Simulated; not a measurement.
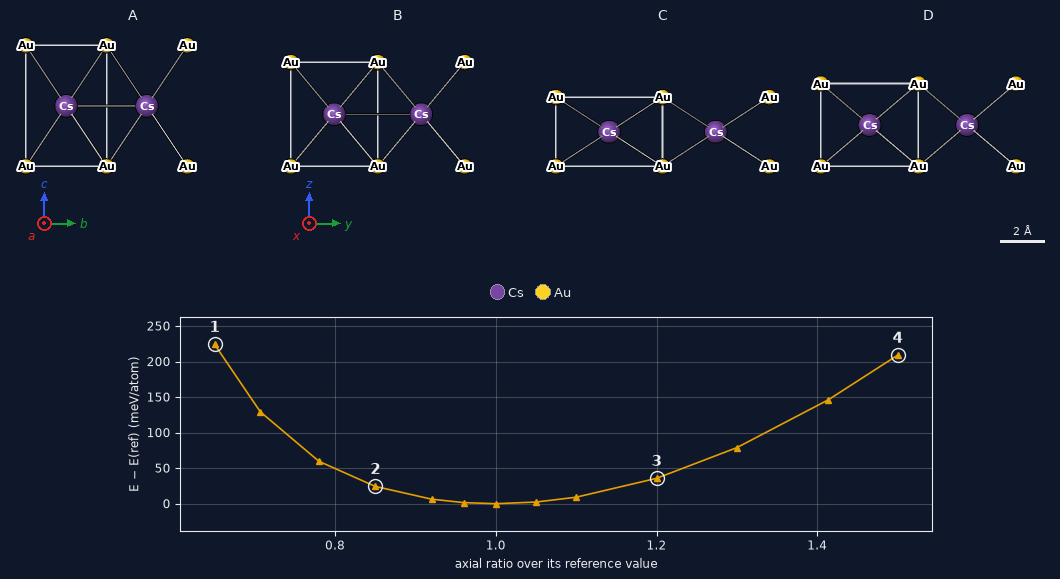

A scan of crystalline CsAu (Pm-3m): the ratio of the cell's length along z to its lengths across, counted as 1 for the reference, is changed at fixed volume (a tetragonal or Bain path), with the atoms kept at their fractional coordinates. x, y and z are the Cartesian axes of the input. The frames are shuffled; the numbered points of the plot belong to them. Style: ball-and-stick. Shown: the cell of the calculation, repeated 2 × 2 × 1 with one cell outlined, along the a axis.

All numbers below come from DFT LDA, scalar-relativistic, plane waves, PAW. Settings: plane-wave cutoff 420 eV; k-point mesh 8 × 8 × 8; occupations gaussian; smearing width 0.05 eV; no spin polarisation. Energies (free energies at the smearing named) are counted from the cell as listed in its source, which wasn't relaxed.

Question: Which frame belongs to which numbered point?

Answer: Point 1 is frame C (the relative ratio 0.65, 224.2 meV/atom); 2 is frame D (the relative ratio 0.85, 24.3 meV/atom); 3 is frame B (the relative ratio 1.20, 35.7 meV/atom); 4 is frame A (the relative ratio 1.50, 208.9 meV/atom). The lowest computed point lies at the relative ratio 1.00 (0.0 meV/atom). The end points stand at 224.2 meV/atom (0.65) and 208.9 meV/atom (1.50). The unrelaxed reference is under a pressure of −2.2 GPa. The distortion takes the space group from Pm-3m to P4/mmm. At the relative ratio 1.50 the cell of the drawing goes a 4.258 → 3.720 Å, b 4.258 → 3.720 Å, c 4.258 → 5.580 Å. The band gap on the mesh, 0.89 eV in the reference, closes at 0.65, 0.707, 1.414, 1.50.

Timing: 13 of the runs behind this (LDA single point; inputs of 2 atoms) took 3.9 to 6.5 s of wall time each (median 4.4 s), on one thread of Arm Neoverse V1 or Arm Neoverse V2. Launch command: `dft run input.yaml --threads 1 --pin off --max-ram 2560MiB --backend cpu --events-out ev --progress --plain --runs-dir out`. The hosts were shared, and the program was a development build.
